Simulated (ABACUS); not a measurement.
**Run report: KCl, geometry relaxation (part 2 of 2)**

Continued. System: KCl (Fm-3m, 2 atoms in the cell). Method: Kohn-Sham DFT of a periodic cell, PBEsol, GBRV ultrasoft 1.5 PBEsol, no spin polarisation (ABACUS 3.10.1); cutoff 544.23 eV, 6×6×6 k-mesh, fermi-dirac of 0.05 eV. The structure derives from an entry of the Crystallography Open Database.

Geometry of the input (Å; fractional positions):
```
0.0000  3.1465  3.1465
3.1465  0.0000  3.1465
3.1465  3.1465  0.0000
K  0.0000  0.0000  0.0000
Cl 0.5000  0.5000  0.5000
```

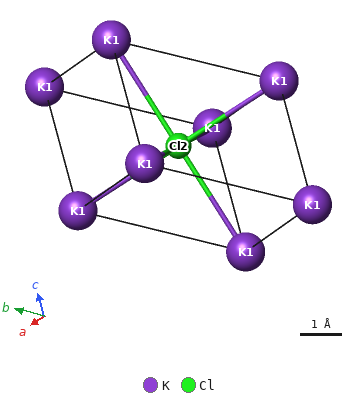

Figure 1. The geometry at step 1 of the log (ball-and-stick view of the cell of the calculation, seen at an oblique angle; atoms are numbered from 1 in the order of the input).

## Log, continued
```
----------------------------------------------------------
 E_KohnSham     -90.4088975524       -1230.0761566116
 E_Harris       -90.5396275520       -1231.8548295052
 E_Fermi        0.3442553816         4.6838347571
----------------------------------------------------------

 PW ALGORITHM --------------- ION=   1  ELEC=   3--------------------------------

 Density error is 0.000671995023787
                          Error Threshold = 3.92033711527e-05
----------------------------------------------------------
     Energy           Rydberg                 eV
----------------------------------------------------------
 E_KohnSham     -90.4095410822       -1230.0849122830
 E_Harris       -90.4531728366       -1230.6785527563
 E_Fermi        0.1391352309         1.8930319322
----------------------------------------------------------

 PW ALGORITHM --------------- ION=   1  ELEC=   4--------------------------------

 Density error is 1.77019769033e-05
                          Error Threshold = 4.19996889867e-06
----------------------------------------------------------
     Energy           Rydberg                 eV
----------------------------------------------------------
 E_KohnSham     -90.4096253063       -1230.0860582110
 E_Harris       -90.4083927641       -1230.0692886139
 E_Fermi        0.1371911416         1.8665812403
----------------------------------------------------------

 PW ALGORITHM --------------- ION=   1  ELEC=   5--------------------------------

 Density error is 4.92630435223e-06
                          Error Threshold = 1.10637355645e-07
----------------------------------------------------------
     Energy           Rydberg                 eV
----------------------------------------------------------
 E_KohnSham     -90.4096347132       -1230.0861861983
 E_Harris       -90.4139192604       -1230.1444804538
 E_Fermi        0.3439210219         4.6792855599
----------------------------------------------------------

 PW ALGORITHM --------------- ION=   1  ELEC=   6--------------------------------

 Density error is 2.30614815291e-06
                          Error Threshold = 3.07894022014e-08
----------------------------------------------------------
     Energy           Rydberg                 eV
----------------------------------------------------------
 E_KohnSham     -90.4096362080       -1230.0862065358
 E_Harris       -90.4065671086       -1230.0444492961
 E_Fermi        0.1370166995         1.8642078350
----------------------------------------------------------

 PW ALGORITHM --------------- ION=   1  ELEC=   7--------------------------------

 Density error is 1.26377268155e-08
                          Error Threshold = 1.44134259557e-08
----------------------------------------------------------
     Energy           Rydberg                 eV
----------------------------------------------------------
 E_KohnSham     -90.4096366215       -1230.0862121614
 E_Harris       -90.4095331928       -1230.0848049423
 E_Fermi        0.3441084101         4.6818351072
----------------------------------------------------------

 PW ALGORITHM --------------- ION=   1  ELEC=   8--------------------------------

 Density error is 1.58550092142e-10
                          Error Threshold = 7.89857925968e-11
----------------------------------------------------------
     Energy           Rydberg                 eV
----------------------------------------------------------
 E_KohnSham     -90.4096366380       -1230.0862123863
 E_KS(sigma->0) -90.4096366380       -1230.0862123863
 E_Harris       -90.4096103481       -1230.0858546940
 E_band         -9.6379490960        -131.1310247392
 E_one_elec     -30.2841475367       -412.0369655712
 E_Hartree      19.9006080457        270.7616630863
 E_xc           -18.3592171019       -249.7899634050
 E_Ewald        -61.6668800451       -839.0209464964
 E_entropy(-TS) -0.0000000000        -0.0000000000
 E_descf        0.0000000000         0.0000000000
 E_exx          0.0000000000         0.0000000000
 E_Fermi        0.1510300307         2.0548689866
----------------------------------------------------------

 charge density convergence is achieved
 final etot is -1230.0862124 eV
 EFERMI = 2.0548689866 eV

 STATE ENERGY(eV) AND OCCUPATIONS    NSPIN == 1
[... levels at 4 further k points ...]

------------------------------------------------------------------------------------------
 TOTAL-FORCE (eV/Angstrom)
------------------------------------------------------------------------------------------
                        K1         0.0000000000         0.0000000000         0.0000000000
                       Cl1         0.0000000000         0.0000000000         0.0000000000
------------------------------------------------------------------------------------------

----------------------------------------------------------------
 TOTAL-STRESS (KBAR)
----------------------------------------------------------------
       -10.6168018216        -0.0000000000         0.0000000000
         0.0000000000       -10.6168018216        -0.0000000000
        -0.0000000000         0.0000000000       -10.6168018216
----------------------------------------------------------------
 TOTAL-PRESSURE: -10.616802 KBAR

 Largest gradient in force is 0.000000 eV/A.
 Threshold is 0.010000 eV/A.

 Largest gradient in stress is 10.616802 kbar.
 Threshold is 0.200000 kbar.

 Relaxation is not converged yet!
DIRECT COORDINATES
    atom                   x                   y                   z     mag                  vx                  vy                  vz
taud_K1            0.0000000000        0.0000000000        0.0000000000  0.0000        0.0000000000        0.0000000000        0.0000000000
taud_Cl1            0.5000000000        0.5000000000        0.5000000000  0.0000        0.0000000000        0.0000000000        0.0000000000

                          Volume (Bohr^3) = 407.549518
                             Volume (A^3) = 60.392536

 Lattice vectors: (Cartesian coordinate: in unit of a_0)
            +0.000000           +3.113995           +3.113995
            +3.113995           -0.000000           +3.113995
            +3.113995           +3.113995           +0.000000
 Reciprocal vectors: (Cartesian coordinate: in unit of 2 pi/a_0)
            -0.160565           +0.160565           +0.160565
            +0.160565           -0.160565           +0.160565
            +0.160565           +0.160565           -0.160565

 -------------------------------------------
 STEP OF RELAXATION : 2
 -------------------------------------------

[... set-up of the moved cell ...]

 PW ALGORITHM --------------- ION=   2  ELEC=   1--------------------------------
 Notice: Threshold on eigenvalues was too large.
 hsover_error=0.160000 > DRHO=0.000114
 Origin diag ethr = 0.010000
 New diag ethr = 0.000001

 Density error is 0.000029554160
                          Error Threshold = 0.000000711036
----------------------------------------------------------
     Energy           Rydberg                 eV
----------------------------------------------------------
 E_KohnSham     -90.4102772385       -1230.0949282031
 E_Harris       -90.3915293402       -1229.8398499616
 E_Fermi        0.1737840951         2.3644539152
----------------------------------------------------------

[... 2 further cycles ...]
 PW ALGORITHM --------------- ION=   2  ELEC=   4--------------------------------

 Density error is 0.000000004450
                          Error Threshold = 0.000000000639
----------------------------------------------------------
     Energy           Rydberg                 eV
----------------------------------------------------------
 E_KohnSham     -90.4102949664       -1230.0951694038
 E_KS(sigma->0) -90.4102949664       -1230.0951694038
 E_Harris       -90.4104355882       -1230.0970826613
 E_band         -9.3623494196        -127.3812987741
 E_one_elec     -29.2668336232       -398.1956996941
 E_Hartree      19.5381316823        265.8299191536
 E_xc           -18.3716086051       -249.9585584553
 E_Ewald        -62.3099844204       -847.7708304080
 E_entropy(-TS) -0.0000000000        -0.0000000000
 E_descf        0.0000000000         0.0000000000
 E_exx          0.0000000000         0.0000000000
 E_Fermi        0.1748565936         2.3790460055
----------------------------------------------------------

 charge density convergence is achieved
 final etot is -1230.09516940378 eV
 EFERMI = 2.37904600546 eV

 STATE ENERGY(eV) AND OCCUPATIONS    NSPIN == 1
[... levels at 4 further k points ...]

------------------------------------------------------------------------------------------
 TOTAL-FORCE (eV/Angstrom)
------------------------------------------------------------------------------------------
                        K1         0.0000000000         0.0000000000         0.0000000000
                       Cl1         0.0000000000         0.0000000000         0.0000000000
------------------------------------------------------------------------------------------

----------------------------------------------------------------
 TOTAL-STRESS (KBAR)
----------------------------------------------------------------
        -4.2692632270        -0.0000000000        -0.0000000000
         0.0000000000        -4.2692632270        -0.0000000000
        -0.0000000000         0.0000000000        -4.2692632270
----------------------------------------------------------------
 TOTAL-PRESSURE: -4.269263 KBAR

 Largest gradient in force is 0.000000 eV/A.
 Threshold is 0.010000 eV/A.

 Largest gradient in stress is 4.269263 kbar.
 Threshold is 0.200000 kbar.

 Relaxation is not converged yet!
DIRECT COORDINATES
    atom                   x                   y                   z     mag                  vx                  vy                  vz
taud_K1            0.0000000000        0.0000000000        0.0000000000  0.0000        0.0000000000        0.0000000000        0.0000000000
taud_Cl1            0.5000000000        0.5000000000        0.5000000000  0.0000        0.0000000000        0.0000000000        0.0000000000

                          Volume (Bohr^3) = 400.125805
                             Volume (A^3) = 59.292456

 Lattice vectors: (Cartesian coordinate: in unit of a_0)
            +0.000000           +3.094972           +3.094972
            +3.094972           -0.000000           +3.094972
            +3.094972           +3.094972           +0.000000
 Reciprocal vectors: (Cartesian coordinate: in unit of 2 pi/a_0)
            -0.161552           +0.161552           +0.161552
            +0.161552           -0.161552           +0.161552
            +0.161552           +0.161552           -0.161552

 -------------------------------------------
 STEP OF RELAXATION : 3
 -------------------------------------------

[... set-up of the moved cell ...]

 PW ALGORITHM --------------- ION=   3  ELEC=   1--------------------------------
 Notice: Threshold on eigenvalues was too large.
 hsover_error=0.160000 > DRHO=0.000030
 Origin diag ethr = 0.010000
 New diag ethr = 0.000000

 Density error is 0.000006573453
                          Error Threshold = 0.000000187101
----------------------------------------------------------
     Energy           Rydberg                 eV
----------------------------------------------------------
 E_KohnSham     -90.4103945453       -1230.0965242437
 E_Harris       -90.4162030256       -1230.1755526736
 E_Fermi        0.1896218535         2.5799376730
----------------------------------------------------------

[... 2 further cycles ...]
 PW ALGORITHM --------------- ION=   3  ELEC=   4--------------------------------

 Density error is 0.000000001136
                          Error Threshold = 0.000000000132
----------------------------------------------------------
     Energy           Rydberg                 eV
----------------------------------------------------------
 E_KohnSham     -90.4104052781       -1230.0966702711
 E_KS(sigma->0) -90.4104052781       -1230.0966702711
 E_Harris       -90.4104469684       -1230.0972374964
 E_band         -9.1958436431        -125.1158714635
 E_one_elec     -28.6628580993       -389.9781911156
 E_Hartree      19.3247700926        262.9269857990
 E_xc           -18.3793368170       -250.0637061726
 E_Ewald        -62.6929804544       -852.9817587819
 E_entropy(-TS) -0.0000000000        -0.0000000000
 E_descf        0.0000000000         0.0000000000
 E_exx          0.0000000000         0.0000000000
 E_Fermi        0.1870834062         2.5454003256
----------------------------------------------------------

 charge density convergence is achieved
 final etot is -1230.09667027111 eV
 EFERMI = 2.54540032562 eV

 STATE ENERGY(eV) AND OCCUPATIONS    NSPIN == 1
 1/4 kpoint (Cartesian) = 0.00000 0.00000 0.00000 (1807 pws)
       1     -25.760250       0.009259
       2     -10.976485       0.009259
       3      -9.282955       0.009259
       4      -9.282955       0.009259
       5      -9.282955       0.009259
       6       1.172828       0.009259
       7       1.172828       0.009259
       8       1.172828       0.009259
       9       6.360364       0.000000
      10       9.472556       0.000000
      11       9.472556       0.000000
      12       9.472556       0.000000

 2/4 kpoint (Cartesian) = 0.02693 0.02693 0.02693 (1808 pws)
       1     -25.756663       0.074074
       2     -11.032917       0.074074
       3      -9.285769       0.074074
       4      -9.285769       0.074074
       5      -9.210727       0.074074
       6       0.819336       0.074074
       7       1.072779       0.074074
       8       1.072779       0.074074
       9       7.031868       0.000000
      10       9.294507       0.000000
      11       9.835858       0.000000
      12       9.835858       0.000000

 3/4 kpoint (Cartesian) = 0.05385 0.05385 0.05385 (1820 pws)
       1     -25.749483       0.074074
       2     -11.134709       0.074074
       3      -9.291304       0.074074
       4      -9.291304       0.074074
       5      -9.077258       0.074074
       6       0.244215       0.074074
       7       0.884750       0.074074
       8       0.884750       0.074074
       9       8.253107       0.000000
      10       9.430749       0.000000
      11      10.825139       0.000000
      12      10.825139       0.000000

 4/4 kpoint (Cartesian) = 0.08078 0.08078 0.08078 (1802 pws)
       1     -25.745877       0.037037
       2     -11.181147       0.037037
       3      -9.293811       0.037037
       4      -9.293811       0.037037
       5      -9.013848       0.037037
       6      -0.002458       0.037037
       7       0.795998       0.037037
       8       0.795998       0.037037
       9       8.721887       0.000000
      10       9.853917       0.000000
      11      11.800106       0.000000
      12      11.800106       0.000000

------------------------------------------------------------------------------------------
 TOTAL-FORCE (eV/Angstrom)
------------------------------------------------------------------------------------------
                        K1         0.0000000000         0.0000000000         0.0000000000
                       Cl1         0.0000000000         0.0000000000         0.0000000000
------------------------------------------------------------------------------------------

----------------------------------------------------------------
 TOTAL-STRESS (KBAR)
----------------------------------------------------------------
        -0.0727584929         0.0000000000        -0.0000000000
        -0.0000000000        -0.0727584929         0.0000000000
         0.0000000000        -0.0000000000        -0.0727584929
----------------------------------------------------------------
 TOTAL-PRESSURE: -0.072758 KBAR

 Largest gradient in force is 0.000000 eV/A.
 Threshold is 0.010000 eV/A.

 Largest gradient in stress is 0.072758 kbar.
 Threshold is 0.200000 kbar.

 Relaxation is converged!

 --------------------------------------------
 !FINAL_ETOT_IS -1230.0966702711127709 eV
 --------------------------------------------
```

## Trajectory as extended XYZ (Å, eV, eV/Å), 3 frames, from step=0 to step=2
```
2
Lattice="0.0000 3.1465 3.1465 3.1465 0.0000 3.1465 3.1465 3.1465 0.0000" Properties=species:S:1:pos:R:3:forces:R:3 step=0 energy=-1230.08621 pressure_GPa=-1.06
K     0.0000    0.0000    0.0000    0.0000   0.0000   0.0000
Cl    3.1465    3.1465    3.1465    0.0000   0.0000   0.0000
2
Lattice="0.0000 3.1140 3.1140 3.1140 -0.0000 3.1140 3.1140 3.1140 0.0000" Properties=species:S:1:pos:R:3:forces:R:3 step=1 energy=-1230.09517 pressure_GPa=-0.43
K     0.0000    0.0000    0.0000    0.0000   0.0000   0.0000
Cl    3.1140    3.1140    3.1140    0.0000   0.0000   0.0000
2
Lattice="0.0000 3.0950 3.0950 3.0950 -0.0000 3.0950 3.0950 3.0950 0.0000" Properties=species:S:1:pos:R:3:forces:R:3 step=2 energy=-1230.09667 pressure_GPa=-0.01
K     0.0000    0.0000    0.0000    0.0000   0.0000   0.0000
Cl    3.0950    3.0950    3.0950    0.0000   0.0000   0.0000
```

## Summary

```tsv
quantity	value
outcome	converged
space group (tolerance 0.01 Å)	Fm-3m (225)
electrons treated	16
free energy	−1230.0967 eV
Fermi energy	2.545 eV
gap on the k-point mesh	5.19 eV
pressure	−0.01 GPa
final volume	59.29 Å³
largest force (length of the vector) at the end	under 0.001 eV/Å
final cell	a = 4.377 Å, b = 4.377 Å, c = 4.377 Å, α = 60.00°, β = 60.00°, γ = 60.00°
hardware	4 threads of AMD EPYC (Zen 5), 16 GiB of memory available, shared host
```
